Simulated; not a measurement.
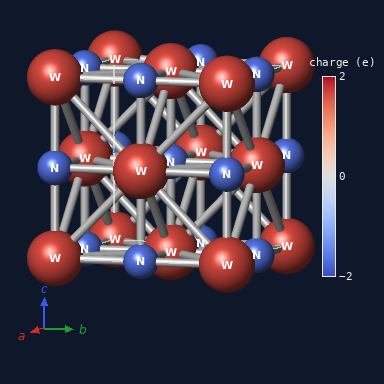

Ball-and-stick model, viewed slightly off an axis. One simulation cell is framed, with atoms on its boundary repeated. The atoms of this WN cell are coloured by their Bader charge.

Results below were computed with DFT, PAW plane waves, PBEsol; the settings were E_cut = 420 eV, Brillouin-zone sampling on a 6×6×6 mesh, cold smearing of 0.015 eV, no spin polarisation. The pressure of the cell is 57 GPa.

> Who donates electrons here and who accepts them?

Most positive: W; most negative: N. Charges: about W +1.7 e; N -1.7 e.

Provenance: a structure as deposited in the Crystallography Open Database, scaled to 101.4 % of the listed volume; not relaxed. A calculation with the program used it as input.

At this level of theory the cell isn't at rest (compressed, at 57 GPa), so its distances can differ from those at equilibrium, the more so the softer the solid.

Run time: the run behind this (8 atoms in its input) took 60 s of wall time on one thread (processor not recorded). The program was a development build.
